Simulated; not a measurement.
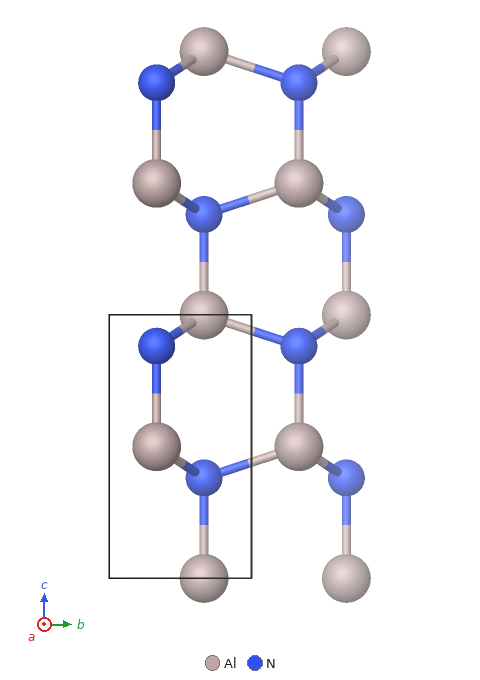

The picture looks along a close-packed row of the hexagonal mesh; c points upwards. Every atom sits on one of the three columns of the mesh; call them A, B, C in the order in which they first turn up. The sequence starts with the first layer at or above the cell's origin.

System AlN; source of the atomic positions: coordinates from a relaxation with DFT PBE, scalar-relativistic, plane waves, PAW.

Q: Give the sequence of layers in one repeat, with element and column.

A: Al(A) – N(A) – Al(B) – N(B) (four layers in 5.02 Å).

Q: How are the N layers alone stacked?

A: N layers alone: AB, the hexagonal close-packed type.

Q: Which positions between or in the N layers do the other atoms fill?

A: Al: two tetrahedral sites, counted in one hexagonal cell.

Q: What short polytype symbol fits?

A: Polytype symbol 2H, the symbol of a tetrahedral polytype (number of double layers in the repeat and lattice).

Run time: a run of the PBE cell relaxation behind this (4 atoms in its input) took 4.9 s of wall time on 4 threads of Arm Neoverse V1, with a peak memory of 0.37 GiB. The host was shared with other jobs. The program was a development build.
